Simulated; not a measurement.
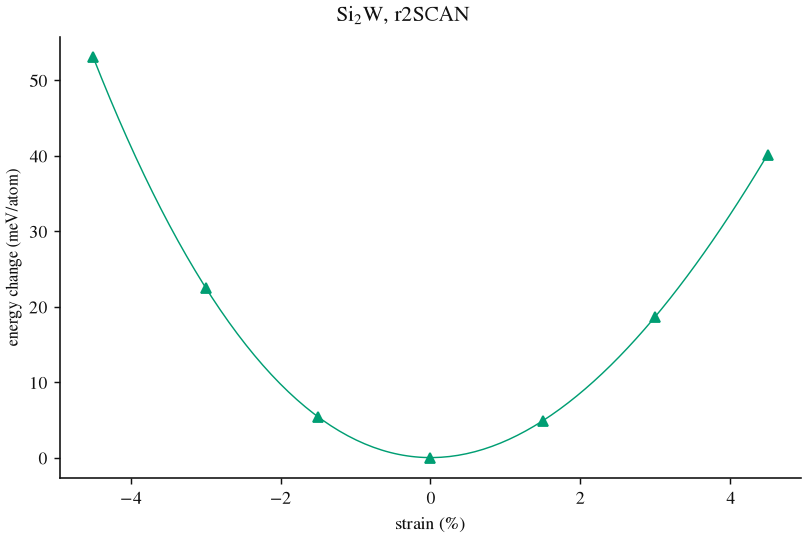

The plot gives the computed energy change against strain for Si₂W, space group I4/mmm (No. 139).

Cell as given: a = 3.211 Å, b = 3.211 Å, c = 7.805 Å, α = 90.00°, β = 90.00°, γ = 90.00°; 6 atoms.

How it was computed, with an electronic-structure code: energy, stress and cell of a relaxed crystal along a series of strains, atoms and what the cell freedom names relaxed within the symmetry; plane waves with PAW datasets, Γ-centred k mesh; energies extrapolated to zero smearing. Level: r2SCAN, no spin polarisation.

wave cutoff 500 eV; k mesh 12×12×6; occupations Gaussian; smearing width 0.1 eV; strain kind uniaxial along c; cell freedom lengths a and b free, angles held.

Is the starting structure at a minimum along this coordinate?

Yes: the energy rises on both sides of the starting structure, which is therefore a minimum along this path.

Is there a gap?

No, the levels on the k mesh show a metal at every point.

Cost: 7 timed runs behind this (inputs of 6 atoms) needed 14 s to 4.6 min of wall time each (median 3.8 min), on one thread of Intel Xeon 6975P-C (Granite Rapids) or Intel Xeon at 2.5 GHz (Skylake/Cascade Lake). The hosts were shared, and the program was a development build.
